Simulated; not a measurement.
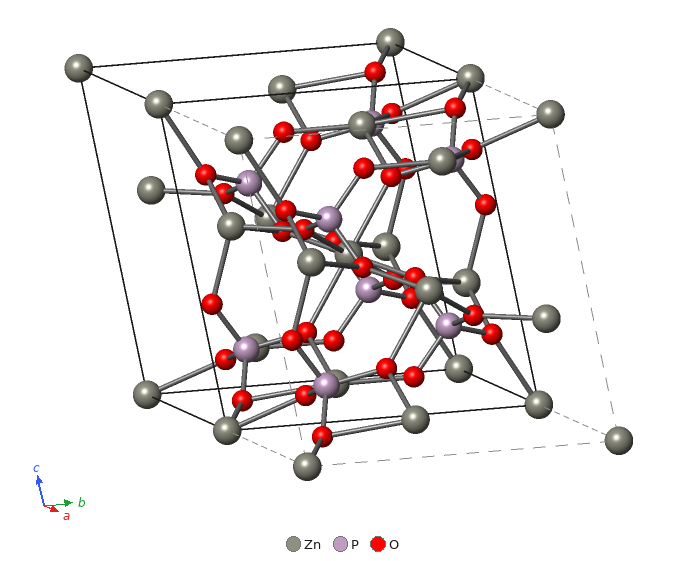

Crystal structure, ball-and-stick style, seen slightly off an axis. The drawing covers 2×1×1 cells, and the solid lines enclose one conventional unit cell. Cell: a = 5.037 Å, b = 8.439 Å, c = 8.643 Å, α = 90.00°, β = 119.85°, γ = 90.00°.

Summary of the structure:

- Composition: Zn3P2O8.
- The lattice is primitive monoclinic and the space group P2_1/c (No. 14).
- With Z = 2, the cell contains 6 Zn, 4 P, 16 O.
- Within bonding distance, the neighbour counts come to Zn 5 to 6 (mean 5.3), P 4 and O 3.

The structure comes from a structure listed in the Materials Project. Earlier steps of the study may have refined or changed the cell and positions. An electronic-structure calculation with the program was run on it.

Run time: the run behind this (26 atoms in its input) needed 99 s on one thread of Intel Xeon Platinum 8488C (Sapphire Rapids). The host was shared with other jobs. The program was a development build.
